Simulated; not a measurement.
System: K2NaAlH6, space group Fm-3m, 10 atoms in the primitive cell, relaxed with r2SCAN.

```
K Na Al H
1.0
     0.00000    4.02161    4.02161
     4.02161    0.00000    4.02161
     4.02161    4.02161    0.00000
K Na Al H
2 1 1 6
Direct
  0.25000 0.25000 0.25000
  0.75000 0.75000 0.75000
  0.50000 0.50000 0.50000
  0.00000 0.00000 0.00000
  0.21926 0.78074 0.21926
  0.21926 0.78074 0.78074
  0.78074 0.21926 0.78074
  0.78074 0.21926 0.21926
  0.78074 0.78074 0.21926
  0.21926 0.21926 0.78074
```

Computed with an electronic-structure code: PBE, built-in PAW set, no spin polarisation, no spin-orbit coupling, 6×6×6 k mesh, 420 eV cutoff, Fermi-Dirac smearing of 0.02 eV.

Predict the main features of the band structure and density of states. The path is Γ–X–U|K–Γ–L–W–X.

The bands leave a gap. The gap along this path is 2.45 eV and indirect, from the valence-band top at X to the conduction-band bottom at Γ; the smallest direct gap is 2.88 eV, at Γ. The top valence level at X is a single band, not degenerate (spin aside). The top valence band spans 0.7 eV and the lowest conduction band 2.2 eV. The direct gaps are 5.10 eV at W, 4.39 eV at L and 2.88 eV at Γ.

LDA, GGA and most meta-GGA functionals understate gaps. The cell comes from a database of computed structures, and whether it is the stable form of this composition wasn't checked.

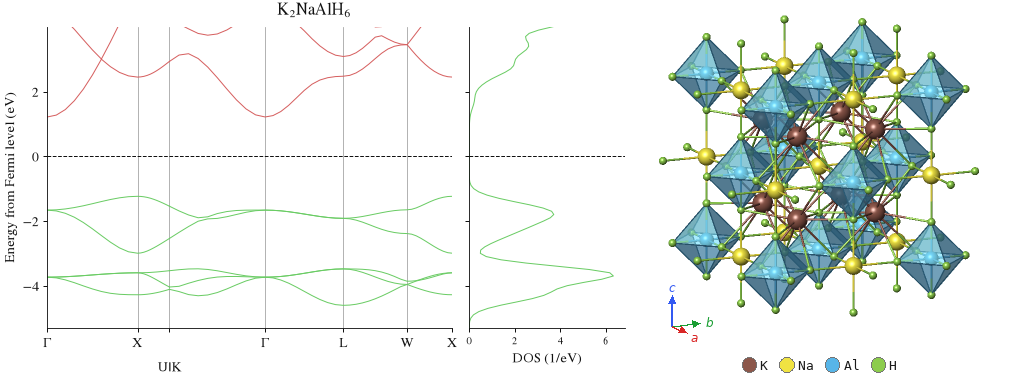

Band structure and density of states, beside the structure. Energies are counted from the Fermi level. The DOS curve is built from the levels of the k mesh with Gaussians 0.55 eV wide, which also blur the band edges; ripples of that width can come from the mesh.

Time and hardware: the PBE band structure behind this (10 atoms in its input) took 2.2 s (wall time) on 4 threads of Intel Xeon Platinum 8175M (Skylake/Cascade Lake), with a peak memory of 0.5 GiB. The command was `dft run input.yaml --threads 4 --pin off --max-ram 7372MiB --backend cpu --events-out ev --progress --plain --runs-dir out`. The host was shared, so the time is rough. The program was a development build.
